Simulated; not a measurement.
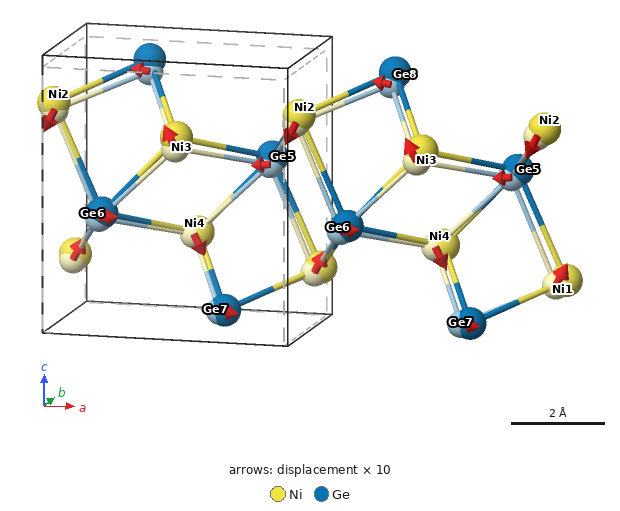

Crystalline NiGe (set up in Pnma), drawn pale, and a changed version of it, drawn solid. The red arrows show how the atoms are displaced (without the part that the change of the cell carries along), magnified 10 times. The picture is a ball-and-stick view of the cell of the calculation, repeated 2 × 1 × 1 with one cell outlined, seen slightly off an axis.

Theory: DFT PBE, scalar-relativistic, plane waves, PAW. Settings: plane-wave cutoff 420 eV; k-point mesh 8 × 10 × 6; occupations gaussian; smearing width 0.1 eV; no spin polarisation.

Question: What was done to the structure, and with what result?

Answer: The volume is changed by +10.0 %. The cell's shape and the atoms are relaxed at that volume. The drawn cell changes as follows: a 5.397 → 5.485 Å (+1.6 %), b 3.481 → 3.605 Å (+3.6 %), c 5.846 → 6.109 Å (+4.5 %); the volume changes by +10.0 %. The largest moves relative to the cell, 0.057 Å, are those of Ni1, Ni2, Ni3 and Ni4. Ni4 goes along [1 0 −2]. Largest moves by element: Ni 0.057 Å, Ge 0.044 Å. Among the bonded contacts that change: Ge–Ni 2.526 → 2.605 Å, Ge–Ni 2.468 → 2.539 Å, Ge–Ni 2.415 → 2.482 Å, Ge–Ni 2.354 → 2.409 Å. The space group stays Pnma (No. 62). It costs 47.3 meV per atom. Pressure: 0.0 GPa before, −9.9 GPa after. Both are metals.

Wall times with 8 atoms in the input: PBE single point, 3.8 min; PBE fixed-volume relaxation, 5.3 min. They ran on 2 threads of Intel Xeon at 2.7 GHz. Launch command: `dft run input.yaml --threads 2 --pin off --max-ram 5120MiB --backend cpu --events-out ev --progress --plain --runs-dir out`. This isn't a like-for-like benchmark. The hosts were shared, and the program was a development build.
